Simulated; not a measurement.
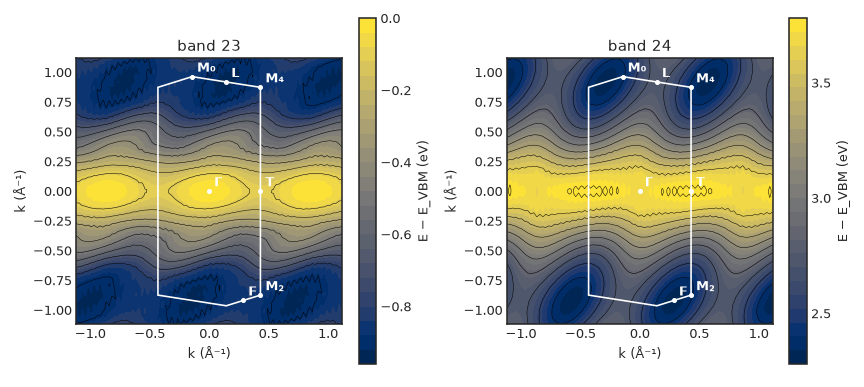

Two bands of KLuS₂ in space group R-3m over the plane through Γ, T and L: the highest mostly filled and the lowest mostly empty one.

All numbers here come from an electronic-structure code, DFT PBE, scalar-relativistic, plane waves, PAW; levels and slopes on a dense k mesh at the converged density. No spin polarisation. The levels come from a k mesh of 18×18×18 points. Unrelaxed database geometry.

### Give both levels and their distance at the named points.

```tsv
point	lower band (eV)	upper band (eV)	distance (eV)
Γ	0.00	3.62	3.62
T	−0.11	3.77	3.88
L	−0.92	2.73	3.66
F	−0.83	2.29	3.12
```

### Where are the band edges of the whole zone?

The valence band has one maximum at Γ, two bands meeting there, with masses of 0.23 and 0.83 mₑ along x, 0.23 and 0.83 mₑ along y and 2.61 mₑ along z; the conduction band has three equivalent minima at F, principal masses 0.29, 0.54 and 1.86 mₑ. The gap is indirect, 2.29 eV at this level of theory (semilocal functionals give gaps that are too small, and can reorder valleys that lie close).

Spin-orbit coupling, left out here, can change the gap, its kind, the place of the band edges and the masses, since the compound holds Lu. The mesh is coarse (steps of 0.10 Å⁻¹).

Cost: the run behind this (4 atoms in its input) took 95 s (wall time) on one thread of Arm Neoverse V2, with a peak memory of 0.95 GiB. Command: `dft run input.yaml --threads 1 --pin off --max-ram 3072MiB --backend cpu --events-out ev --progress --plain --runs-dir out`. The host was shared, so the time is rough. The program was a development build.
